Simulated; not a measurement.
```
K Lu Si O
1.0
     5.71505    0.00000    0.00000
    -2.85753    4.94938    0.00000
     0.00000    0.00000   13.99744
K Lu Si O
6 2 4 14
Direct
  0.00000 0.00000 0.25000
  0.00000 0.00000 0.75000
  0.33333 0.66667 0.08784
  0.66667 0.33333 0.58784
  0.33333 0.66667 0.41216
  0.66667 0.33333 0.91216
  0.00000 0.00000 0.00000
  0.00000 0.00000 0.50000
  0.66667 0.33333 0.13161
  0.33333 0.66667 0.63161
  0.66667 0.33333 0.36839
  0.33333 0.66667 0.86839
  0.35436 0.17718 0.09499
  0.17718 0.35436 0.59499
  0.82282 0.17718 0.09499
  0.64564 0.82282 0.59499
  0.82282 0.64564 0.09499
  0.17718 0.82282 0.59499
  0.82282 0.64564 0.40501
  0.64564 0.82282 0.90501
  0.82282 0.17718 0.40501
  0.17718 0.35436 0.90501
  0.35436 0.17718 0.40501
  0.17718 0.82282 0.90501
  0.66667 0.33333 0.25000
  0.33333 0.66667 0.75000
```

Space group P6₃/mmc; not relaxed (largest force 0.4 eV/Å).

Theory: DFT r2SCAN, scalar-relativistic, plane waves, PAW.

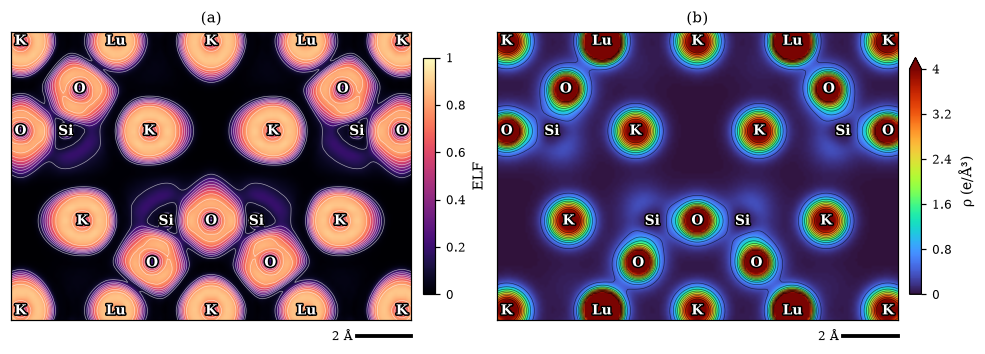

K3LuSi2O7. (a) electron localisation function; (b) valence charge density (pseudo) on the (110) plane of the conventional cell.

Core electrons are frozen (PAW), and the valence fields are smoothed inside the atomic spheres.

Q: Describe what can be read from this map.

A: Atoms in the plane: K, Lu, Si and O. Si–O (1.63 Å): ρ at the midpoint is about 1.3 e/Å³; the ELF peaks at about 0.85 between the atoms. Lu–O (2.20 Å): ρ at the midpoint is about 0.49 e/Å³; the ELF peaks at about 0.85 in the valence shell of O, 0.6 Å from its nucleus, and drops to about 0.10 between the two atoms: no localised pair shows between them. K–O (2.79 Å): ρ is about 0.11 e/Å³ halfway; the ELF is about 0.05 at the midpoint (a closed-shell, largely ionic contact). K–O (2.99 Å): the density is about 0.08 e/Å³ at the midpoint; the ELF is about 0.05 at the midpoint (a largely ionic contact). The density dies away to nearly zero in the voids. The features right at K and Lu lie inside the PAW spheres, where the map follows smoothed inner orbitals and isn't to be read closely.

Run time: the r2SCAN single point behind this (26 atoms in its input) took 2.3 min of wall time on 8 threads of Arm Neoverse V1, with a peak memory of 6.3 GiB. Launch command: `dft run input.yaml --threads 8 --pin off --max-ram 22528MiB --backend cpu --events-out ev --progress --plain --runs-dir out`. The host was shared with other jobs. The program was a development build.
